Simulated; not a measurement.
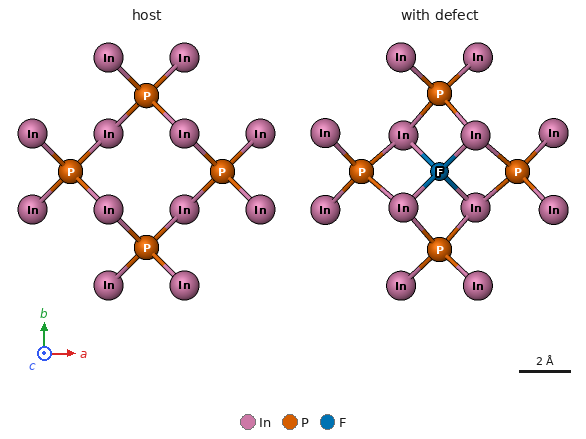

Left: perfect InP. Right: the same region with one point defect, after relaxing the atoms in a supercell of 32 sites. A ball-and-stick model of the atoms within 6.0 Å of one point, in a slice 5.0 Å thick across the line of sight, seen along the c axis.

Level of theory: DFT PBE, scalar-relativistic, plane waves, PAW. (plane-wave cutoff 420 eV; k-point mesh 2 × 2 × 2; occupations gaussian; smearing width 0.02 eV; mesh shifted by (0.5, 0.5, 0.5); no spin polarisation) The cell is small and the k-mesh coarse, so the numbers are rough. A uniform background neutralises the charged cell. The axes drawn are those of the host's conventional cell.

### What kind of defect was made?

An extra fluorine atom is put between the host's atoms (an interstitial).

The charge state of the cell is −1.

### How does the lattice respond?

The F atom starts with 4 In at 2.58 Å, 6 P at 2.98 Å around its place and ends with 4 In at 2.45 Å. Of the host's atoms, an indium atom moves furthest from its site, by 0.13 Å.

Wall time of the runs, where recorded: PBE single point (32 atoms), 11 s on 4 threads of Arm Neoverse V2; PBE relaxation (33 atoms), 39 s on 4 threads of Arm Neoverse V1. Each time covers all that its run computed. The machines were shared, and the program was a development build.
